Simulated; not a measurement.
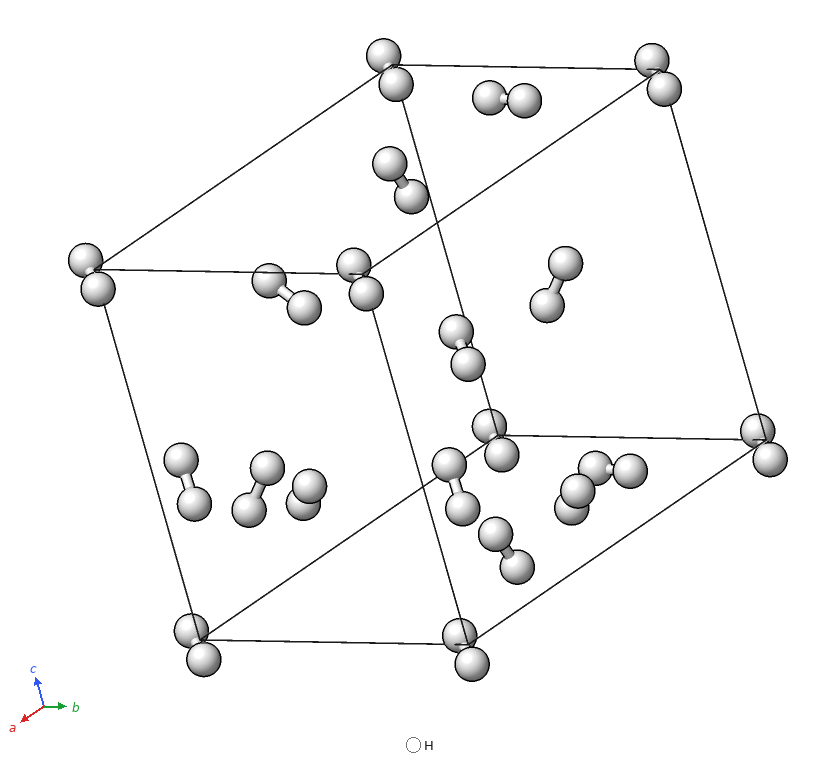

The crystal in a ball-and-stick representation, seen from a general direction. Lines trace the edges of the simulation cell. The bonded neighbours beyond the faces are included, in fainter colours.

The calculation's input:
```yaml
crystal:
  lattice:
    - [0.0, 5.2013675077, 4.1963218556]
    - [0.0, -5.2013675077, 4.1963218556]
    - [5.3160096616, 0.0, -4.1963218556]
  atoms:
    - { symbol: H, position: [0.0202747181, 0.3502161401, 0.3660427313] }
    - { symbol: H, position: [0.6027141727, 0.215892935, 0.6795774195] }
    - { symbol: H, position: [0.3093986356, 0.3445748945, 0.8195021866] }
    - { symbol: H, position: [0.9958291138, 0.9881955086, 0.9447439677] }
    - { symbol: H, position: [0.4285859956, 0.5268478767, 0.5226135084] }
    - { symbol: H, position: [0.8951536019, 0.9850456455, 0.3087815147] }
    - { symbol: H, position: [0.1275844574, 0.500300066, 0.9876792119] }
    - { symbol: H, position: [0.6033621578, 0.0453035233, 0.1961524432] }
    - { symbol: H, position: [0.4709684527, 0.5929912321, 0.4594544208] }
    - { symbol: H, position: [0.8972806658, 0.984604703, 0.4283314579] }
    - { symbol: H, position: [0.1000860443, 0.5908489932, 0.9659142645] }
    - { symbol: H, position: [0.5311761594, 0.9079583877, 0.1088058133] }
    - { symbol: H, position: [0.0149154532, 0.4568229356, 0.4778029152] }
    - { symbol: H, position: [0.6357883886, 0.1574743346, 0.7703319872] }
    - { symbol: H, position: [0.4068101318, 0.4285330809, 0.9629811676] }
    - { symbol: H, position: [0.9600718512, 0.924389743, 0.0012849904] }
basis:
  ecutwfc: 420
kpoints:
  mp_grid: { grid: [4, 4, 4] }
hamiltonian:
  xc: pbe
scf:
  occupations: { method: fermi_dirac, width: 0.1034 }
output:
  forces: true
  stress: true
  eigenvalues: true
  populations: true
```
Run as:
```sh
dft run input.yaml --threads 4 --pin off --max-ram 5120MiB --backend cpu --events-out ev --progress --plain --runs-dir out
```

Computational set-up: unnamed code, DFT PBE, scalar-relativistic, plane waves, PAW, wavefunction cutoff 420 eV, 4×4×4 k-mesh, Fermi-Dirac smearing of 0.1 eV, no spin polarisation.

Q: Does it come out as a metal, or with a gap?

A: An insulator at this level, with a gap of 7.95 eV on the k-mesh (the true edges may lie between mesh points, so the gap can be somewhat smaller).

Q: What is the pressure at this volume?

A: The computed pressure is -0.7 GPa (stretched: it would shrink). The stress isn't hydrostatic: its largest component is 2.1 GPa in size.

The cell started as a structure listed in the Materials Project. Later steps of the study changed the cell or its atoms. It went into a calculation with the program.

At this level of theory the cell isn't at rest (force components up to 1.7 eV/Å), so its distances can differ from those at equilibrium, the more so the softer the solid.

Cost: the PBE single point behind this (16 atoms in its input) needed 3.1 s on 4 threads (processor not recorded). The program was a development build.
